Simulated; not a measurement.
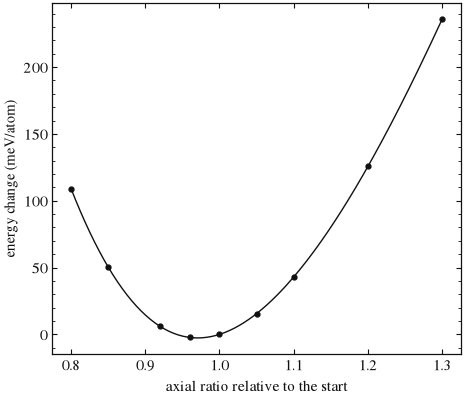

The picture above shows the energy change against relative axial ratio for PtS₂, space group P-3m1 (No. 164).

Structure:
```xyz
3
Lattice="3.5432 0.0000 0.0000 -1.7716 3.0685 0.0000 0.0000 0.0000 5.0388" Properties=species:S:1:pos:R:3 pbc="T T T"
Pt    0.0000    0.0000    0.0000
S     0.0000    2.0457    1.2597
S     1.7716    1.0228    3.7791
```

How it was computed, with an electronic-structure code: deformation of a crystal at fixed volume, lengths along the axis scaled against those across it, fractional coordinates fixed, by plane-wave density functional theory with PAW datasets, free energies less that of the undisturbed cell, pressure positive in compression; scalar-relativistic. Level: LDA, no spin polarisation.

```csv
setting,value
wave cutoff,420 eV
k mesh,12×12×8
occupations,Gaussian
smearing width,0.05 eV
k shift,"(0, 0, 0) (mesh steps)"
start,as given
path,axial
axis direction,"(0, 0, 1) (Cartesian unit vector)"
```

From this curve and the settings, what does the calculation give for the pressure and gap on the k mesh at the same points?

The pressure rises from −13.4 GPa at relative axial ratio 0.80 to 0.5 GPa at 1.30, and changes sign near 1.25. The gap on the k mesh is zero at relative axial ratio 0.80 and 0.85 and open elsewhere, at most 0.682 eV at 1.20.

| axial ratio relative to the start | pressure (GPa) | gap on the k mesh (eV) |
| --- | --- | --- |
| 0.80 | −13.4 | 0.000 |
| 0.85 | −11.3 | 0.000 |
| 0.92 | −8.5 | 0.092 |
| 0.96 | −6.9 | 0.281 |
| 1.00 | −5.5 | 0.447 |
| 1.05 | −3.9 | 0.607 |
| 1.10 | −2.6 | 0.666 |
| 1.20 | −0.6 | 0.682 |
| 1.30 | 0.5 | 0.403 |

Limits of the calculation: gap closes along the scan on a mesh chosen for the insulator; reference crystal is not relaxed; the atomic fractions, and in a volume scan the shape, are frozen while scaling, which makes layered, chain and framework solids too stiff.

Timing: 9 of the runs behind this (LDA single point; inputs of 3 atoms) took 6.2 to 8.3 s of wall time each (median 6.5 s), on one thread (processor not recorded). The program was a development build.
